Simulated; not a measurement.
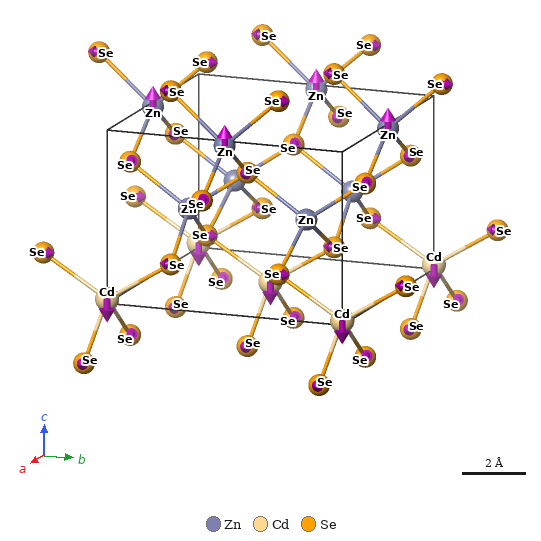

This is a relaxation of solid Zn3CdSe4 (set up in Cmm2). The starting structure is drawn; purple arrows show the displacements, 5 times their true length.

A ball-and-stick model of the conventional cell (2 times the calculation's cell), seen slightly off an axis. Lengths and directions refer to the drawn axes.

Case: mode 4 (52.6 1/cm) frozen in at 0.15 Å; cell and atoms relaxed.

The calculation used DFT PBEsol, scalar-relativistic, plane waves, PAW.

The input:
```yaml
crystal:
  lattice:
    - [5.7452609763, 0.0, 0.0]
    - [0.0, 5.7452609763, 0.0]
    - [0.0, 0.0, 5.7452609763]
  atoms:
    - { symbol: Zn, position: [0.0, 0.5, 0.4969617775] }
    - { symbol: Zn, position: [0.5, 0.5, -0.0261084746] }
    - { symbol: Zn, position: [0.5, 0.0, 0.4969617775] }
    - { symbol: Cd, position: [0.0, 0.0, 0.025347227] }
    - { symbol: Se, position: [0.7289555935, 0.7289555935, 0.258926501] }
    - { symbol: Se, position: [0.7484736401, 0.2515263599, 0.7363557346] }
    - { symbol: Se, position: [0.2515263599, 0.7484736401, 0.7363557346] }
    - { symbol: Se, position: [0.2710444065, 0.2710444065, 0.258926501] }
basis:
  ecutwfc: 420
kpoints:
  mp_grid: { grid: [6, 6, 6] }
hamiltonian:
  xc: pbesol
scf:
  occupations: { method: gaussian, width: 0.05 }
output:
  forces: true
  stress: true
  eigenvalues: true
relax:
  adjacent_minimum: "off"
  f_tol: 0.008
  max_steps: 80
  cell: { stress_tol: 0.08 }
```

Run as
```bash
dft run input.yaml --threads 2 --pin off --max-ram 5120MiB --backend cpu --events-out ev --progress --plain --runs-dir out
```

What happened in the run?

The largest move is that of Cd4, 0.16 Å along −c. By element the largest moves are Cd 0.16 Å, Zn 0.14 Å, Se 0.08 Å. The cell doesn't change. Near-neighbour distances that change, for instance: Cd4–Se6 2.633 → 2.600 Å, Zn2–Se5 2.478 → 2.452 Å, Cd4–Se5 2.579 → 2.600 Å, Zn2–Se6 2.437 → 2.452 Å. Among the angles between lasting bonds that change: Se5–Cd4–Se8 117.3° → 109.5°, Se6–Cd4–Se7 101.8° → 109.5°, Se6–Zn2–Se7 111.9° → 104.5°. The space group (tolerance 0.01 Å) goes from Cmm2 (No. 35) to P-43m (No. 215). After 4 accepted moves (5 points after the start) the energy has fallen by 3.8 meV per atom. The largest force component goes from 0.16 to 0.0014 eV/Å. Pressure: −0.13 GPa at the start and 0.01 GPa at the end. At 1 point the geometry stayed and the basis and grid were re-selected for the new cell (energy shift of less than 0.05 meV per atom at most each time).

The PBEsol cell relaxation behind this (8 atoms in its input) took 3.5 min of wall time on 2 threads of Arm Neoverse V2, with a peak memory of 0.81 GiB. The host was shared with other jobs. The program was a development build.
